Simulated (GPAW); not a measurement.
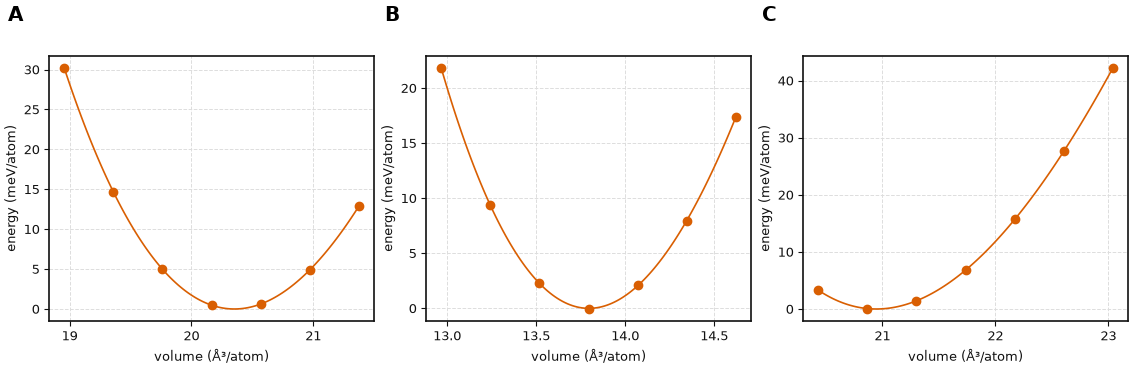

Each panel shows the energy against volume for one of these solids: Cu₃N, Pm-3m (No. 221); HgS, Fm-3m (No. 225); Si, Fd-3m (No. 227).

Method: PAW DFT in plane waves, on a grid or in atomic orbitals, no spin polarisation; energies at scaled volumes of the given cell, shape and fractions fixed, counted from the fit's minimum, third-order Birch-Murnaghan fit (GPAW 26.7.0). Level: PBE with D3.

> Which panel belongs to which solid?

A is Si (energy from 0.47 meV/atom to 30.21 meV/atom, V0 20.35 Å³/atom, B0 88.2 GPa); B is Cu₃N (energy from −0.06 meV/atom to 21.84 meV/atom, V0 13.8 Å³/atom, B0 125 GPa); C is HgS (energy from 0.08 meV/atom to 42.25 meV/atom, V0 20.95 Å³/atom, B0 79.4 GPa).

For HgS, limits of the calculation: spin-orbit coupling left out, heavy elements.

Run times: 3 timed runs behind this (PBE+D3 equation of state; inputs of 2 to 4 atoms) needed 64 s to 3.8 min of wall time each, on one thread of Arm Neoverse V1 or Arm Neoverse V2. The hosts were shared with other jobs, which can slow a run.
